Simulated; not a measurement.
**Geometry relaxation of ZnInGaO₄ (part 2 of 2)**

ZnInGaO₄ (R3m, 7 atoms in the cell); DFT PBEsol, scalar-relativistic, plane waves, PAW, no spin polarisation; cutoff 420 eV, 12×12×12 k-mesh, Gaussian smearing of 0.02 eV. The structure derives from a Materials Project entry. It belongs to a series of runs on one base structure; here: volume × 1.10, shape and atoms relaxed.

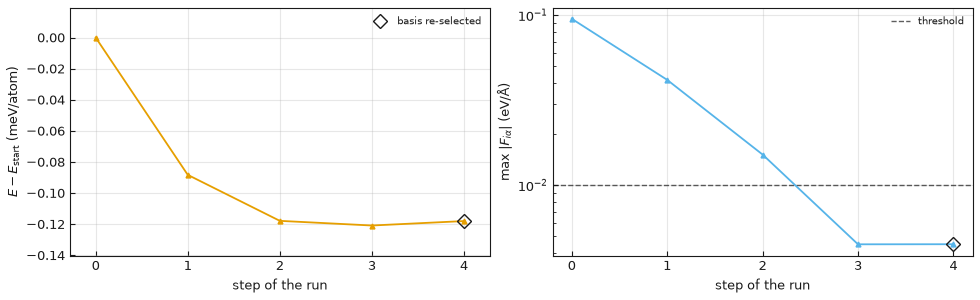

Figure 1. Progress of the relaxation, step by step (the first geometry is step 0 here and step 1 in the log). O7 moves most relative to the cell: 0.009 Å. Largest moves by element: O 0.009 Å, In 0.005 Å, Zn 0.003 Å, Ga 0.002 Å. Distances before and after: Zn1–O4 2.043 → 2.055 Å, Ga3–O7 2.029 → 2.023 Å. The space group stays R3m (No. 160). After 3 geometry steps the energy has fallen by 0.1 meV per atom. Largest force component: 0.095 eV/Å at the start, 0.0045 eV/Å at the end. Pressure: −13.21 GPa at the start and −13.13 GPa at the end. A last SCF at the same geometry on a re-selected plane-wave basis shifts the energy by +0.0 meV per atom. (Atoms are counted from 1 in the order of the input.)

```
basis re-selected at this cell: Δ(F+E_penalty+E_count) = +2.006e-5 eV, ΔP = -0.000 GPa vs the last step (what re-selecting the basis moved, of the pressure what is left beyond the Pulay correction that the steps carried, after the strain that the cell walked since its last selection, with what the two solves' SCF thresholds leave and, on support functions, any second-order correction that the steps lacked; it is no measure of the basis error at this ecutwfc). This SCF's stress stands 3.97e-3 GPa from its target on what of the cell is left free (relax.cell.stress_tol is 1.00e-1 GPa) and its largest allowed force component is 4.50e-3 eV/Å (relax.f_tol is 1.00e-2 eV/Å): within both
SCF converged after 4 iterations
Free energy (F): -14794.212115 eV
Harris-Foulkes:  -14794.212115 eV  (|F-HF|=2.91e-11)
Internal energy: -14794.212115 eV  (E = F + TS)
E sigma→0 (E₀):  -14794.212115 eV
Fermi energy:    7.227866 eV
--- Per-component energies (eV) ---
  E_band       = -60.548584
  E_kinetic    = 1180.897280
  E_local      = -6069.782493  (includes V_loc(G=0)·N_el)
  E_nonlocal   = 1619.539072
  E_hartree    = 2533.995216
  E_xc         = -700.893367
  E_vxc        = -574.655842  (∫ρ·V_xc dr)
  E_paw        = -8452.597828  (= ΣΔE_a)
  E_vpaw       = -1284.546182  (= ΣTr[D̂ρ^β])
  E_aug_tail   = 0.009146  (compensation charges beyond the density's cutoff)
  E_ewald      = -4907.416528
  E_core_change = 2.037387  (= ΣΔE_core)
  E_smearing   = -0.000000  (= −TS)
  E_closure    = -0.000000  (closes the sum)
  Σ components = -14794.212115   (vs F -14794.212115, Δ=0.00e0)
--- Forces (eV/Å), atoms counted from 1 ---
  atom   1  Zn     0.00000000     0.00000000    -0.00447514
  atom   2  In    -0.00000000    -0.00000000    -0.00282060
  atom   3  Ga    -0.00000000    -0.00000000    -0.00437673
  atom   4  O      0.00000000     0.00000000     0.00132868
  atom   5  O     -0.00000000    -0.00000000     0.00450195
  atom   6  O     -0.00000000    -0.00000000     0.00380039
  atom   7  O      0.00000000     0.00000000     0.00204217
  max |Σ_I F_I| component: 7.28e-7 eV/Å
--- Stress (GPa, compression-positive) ---
      -13.134084       0.000000      -0.000000
        0.000000     -13.134084       0.000000
       -0.000000       0.000000     -13.128135
  P = ⅓ Tr σ = -13.1321 GPa (-131.321 kbar)
--- Band table (eV; the first three rows and the last of 189) ---
  k-point 0: bands = ["-11.0984", "-10.2692", "-9.7654", "-9.3545", "-6.4527", "-6.4527", "-6.1231", "-6.1231", "-5.7764", "-5.6718", "-5.6718", "-5.4948", "-5.3977", "-5.3977", "2.0360", "2.0593", "2.0593", "2.2571", "2.8954", "2.8954", "3.4909", "4.6153", "4.6153", "4.6907", "5.7284", "5.7284", "6.2137", "6.2137", "6.4349", "6.8130", "6.8130", "7.6416", "10.7803", "11.3937", "12.4201", "16.6084", "16.6084", "16.8139"]
  k-point 1: bands = ["-11.0602", "-10.2365", "-9.7508", "-9.3835", "-6.4416", "-6.4410", "-6.1282", "-6.1238", "-5.8020", "-5.6538", "-5.6076", "-5.4829", "-5.3994", "-5.3856", "1.9896", "2.0551", "2.0818", "2.2977", "2.8500", "2.8932", "3.3220", "4.4725", "4.5303", "4.7608", "5.5139", "5.6427", "6.0779", "6.2300", "6.3463", "6.6459", "6.7652", "8.2063", "10.8875", "11.5377", "12.6646", "16.2172", "16.7452", "16.7799"]
  k-point 2: bands = ["-10.9538", "-10.1479", "-9.7125", "-9.4558", "-6.4087", "-6.4055", "-6.1421", "-6.1258", "-5.8167", "-5.6084", "-5.5394", "-5.4668", "-5.3993", "-5.2873", "1.8116", "2.0430", "2.1437", "2.3887", "2.6907", "2.8890", "3.0562", "4.1696", "4.3101", "4.6192", "5.2080", "5.4267", "5.8017", "6.1512", "6.2460", "6.5648", "6.6406", "9.1873", "11.1677", "11.8902", "13.2712", "15.5344", "16.3011", "17.2518"]
  k-point 188: bands = ["-11.0814", "-10.3262", "-9.7390", "-9.3332", "-6.4528", "-6.4528", "-6.1231", "-6.1231", "-5.8130", "-5.6719", "-5.6719", "-5.4667", "-5.3977", "-5.3977", "1.8377", "2.0594", "2.0594", "2.5211", "2.8966", "2.8966", "3.4356", "4.6030", "4.6030", "5.1922", "5.3843", "5.7639", "5.7639", "6.1896", "6.1896", "6.8119", "6.8119", "9.0772", "9.4226", "11.6707", "12.6849", "16.5690", "16.6183", "16.6183"]
--- Relaxed structure (4 steps of the walk, 4 accepted, 1 SCFs on fresh bases) ---
  F+E_penalty+E_count = -14794.21211535 eV   max|allowed force component| = 4.502e-3 eV/Å   (the final SCF, on the basis selected at the relaxed cell)
  cell:  # Å, volume = 89.8471 Å³
    - [1.7100493429422814, 0.9872974484752682, 8.869436260417036]
    - [-1.7100493429422814, 0.9872974484752682, 8.869436260417036]
    - [2.2286420903081334e-20, -1.9745948969505365, 8.869436260417036]
  atoms:
    - { symbol: Zn, position: [0.21854320426702287, 0.21854320426702287, 0.21854320426702287] }
    - { symbol: In, position: [0.0033753352312485196, 0.0033753352312485196, 0.0033753352312485196] }
    - { symbol: Ga, position: [0.7869293461389104, 0.7869293461389104, 0.7869293461389104] }
    - { symbol: O, position: [0.29577056081066505, 0.29577056081066505, 0.29577056081066505] }
    - { symbol: O, position: [0.7111820544666738, 0.7111820544666738, 0.7111820544666738] }
    - { symbol: O, position: [0.12124832729599005, 0.12124832729599005, 0.12124832729599005] }
    - { symbol: O, position: [0.8629521716894889, 0.8629521716894889, 0.8629521716894889] }
```

## Trajectory as extended XYZ (Å, eV, eV/Å), 5 frames, from step=1 to step=5
```
7
Lattice="1.7103 0.9874 8.8667 -1.7103 0.9874 8.8667 0.0000 -1.9749 8.8667" Properties=species:S:1:pos:R:3:forces:R:3 step=1 energy=-14794.21129 pressure_GPa=-13.21
Zn    0.0000    0.0000    5.8166    0.0000   0.0000  -0.0387
In    0.0000    0.0000    0.0850    0.0000   0.0000   0.0228
Ga    0.0000    0.0000   20.9341    0.0000   0.0000   0.0164
O     0.0000    0.0000    7.8599    0.0000   0.0000   0.0954
O     0.0000    0.0000   18.9177    0.0000   0.0000  -0.0374
O     0.0000    0.0000    3.2243    0.0000   0.0000   0.0251
O     0.0000    0.0000   22.9632    0.0000   0.0000  -0.0836
7
Lattice="1.7103 0.9874 8.8669 -1.7103 0.9874 8.8669 0.0000 -1.9749 8.8669" Properties=species:S:1:pos:R:3:forces:R:3 step=2 energy=-14794.21191 pressure_GPa=-13.16
Zn    0.0000    0.0000    5.8172    0.0000   0.0000  -0.0387
In    0.0000    0.0000    0.0880    0.0000   0.0000  -0.0073
Ga    0.0000    0.0000   20.9319    0.0000   0.0000   0.0321
O     0.0000    0.0000    7.8651    0.0000   0.0000   0.0417
O     0.0000    0.0000   18.9155    0.0000   0.0000   0.0146
O     0.0000    0.0000    3.2258    0.0000   0.0000  -0.0087
O     0.0000    0.0000   22.9589    0.0000   0.0000  -0.0338
7
Lattice="1.7099 0.9872 8.8706 -1.7099 0.9872 8.8706 0.0000 -1.9745 8.8706" Properties=species:S:1:pos:R:3:forces:R:3 step=3 energy=-14794.21211 pressure_GPa=-13.14
Zn    0.0000    0.0000    5.8172    0.0000   0.0000  -0.0152
In    0.0000    0.0000    0.0898    0.0000   0.0000  -0.0066
Ga    0.0000    0.0000   20.9411    0.0000   0.0000   0.0078
O     0.0000    0.0000    7.8705    0.0000   0.0000   0.0113
O     0.0000    0.0000   18.9254    0.0000   0.0000   0.0055
O     0.0000    0.0000    3.2265    0.0000   0.0000  -0.0009
O     0.0000    0.0000   22.9650    0.0000   0.0000  -0.0019
7
Lattice="1.7100 0.9873 8.8694 -1.7100 0.9873 8.8694 0.0000 -1.9746 8.8694" Properties=species:S:1:pos:R:3:forces:R:3 step=4 energy=-14794.21213 pressure_GPa=-13.13
Zn    0.0000    0.0000    5.8151    0.0000   0.0000  -0.0045
In    0.0000    0.0000    0.0898    0.0000   0.0000  -0.0028
Ga    0.0000    0.0000   20.9389    0.0000   0.0000  -0.0044
O     0.0000    0.0000    7.8700    0.0000   0.0000   0.0014
O     0.0000    0.0000   18.9234    0.0000   0.0000   0.0045
O     0.0000    0.0000    3.2262    0.0000   0.0000   0.0038
O     0.0000    0.0000   22.9617    0.0000   0.0000   0.0020
7
Lattice="1.7100 0.9873 8.8694 -1.7100 0.9873 8.8694 0.0000 -1.9746 8.8694" Properties=species:S:1:pos:R:3:forces:R:3 step=5 energy=-14794.21212 pressure_GPa=-13.13
Zn    0.0000    0.0000    5.8151    0.0000   0.0000  -0.0045
In    0.0000    0.0000    0.0898    0.0000   0.0000  -0.0028
Ga    0.0000    0.0000   20.9389    0.0000   0.0000  -0.0044
O     0.0000    0.0000    7.8700    0.0000   0.0000   0.0013
O     0.0000    0.0000   18.9234    0.0000   0.0000   0.0045
O     0.0000    0.0000    3.2262    0.0000   0.0000   0.0038
O     0.0000    0.0000   22.9617    0.0000   0.0000   0.0020
```

This output came from the following input.

## Input
```yaml
crystal:
  lattice:
    - [1.7103100698, 0.9874479792, 8.8667322782]
    - [-1.7103100698, 0.9874479792, 8.8667322782]
    - [0.0, -1.9748959584, 8.8667322782]
  atoms:
    - { symbol: Zn, position: [0.2186670488, 0.2186670488, 0.2186670488] }
    - { symbol: In, position: [0.0031941019, 0.0031941019, 0.0031941019] }
    - { symbol: Ga, position: [0.7869898063, 0.7869898063, 0.7869898063] }
    - { symbol: O, position: [0.2954811385, 0.2954811385, 0.2954811385] }
    - { symbol: O, position: [0.7111851807, 0.7111851807, 0.7111851807] }
    - { symbol: O, position: [0.1212120776, 0.1212120776, 0.1212120776] }
    - { symbol: O, position: [0.8632716461, 0.8632716461, 0.8632716461] }
basis:
  ecutwfc: 420
kpoints:
  mp_grid: { grid: [12, 12, 12] }
hamiltonian:
  xc: pbesol
scf:
  occupations: { method: gaussian, width: 0.02 }
output:
  forces: true
  stress: true
  eigenvalues: true
relax:
  adjacent_minimum: "off"
  f_tol: 0.01
  max_steps: 30
  cell: { stress_tol: 0.1, fix: [volume] }
```

Launched with:
```bash
dft run input.yaml --threads 2 --pin off --max-ram 5120MiB --backend cpu --events-out ev --progress --plain --runs-dir out
```

## Key numbers

```csv
quantity,value
outcome,converged
space group (tolerance 0.01 Å),R3m (160)
electrons treated,62
free energy,−14794.2121 eV
Fermi energy,7.228 eV
gap on the k-point mesh,0.83 eV
pressure,−13.13 GPa
final volume,89.85 Å³
largest force (length of the vector) at the end,0.005 eV/Å
final cell,"a = 9.087 Å, b = 9.087 Å, c = 9.087 Å, α = 21.69°, β = 21.69°, γ = 21.69°"
hardware,"2 threads of Arm Neoverse V1, 24 GiB of memory available, shared host"
wall time,2.8 min (CPU time 5.5 min)
peak memory,0.76 GiB
```

## Notes

The cell is under a tension of 13.1 GPa at this level, so it is not at its volume of zero pressure.
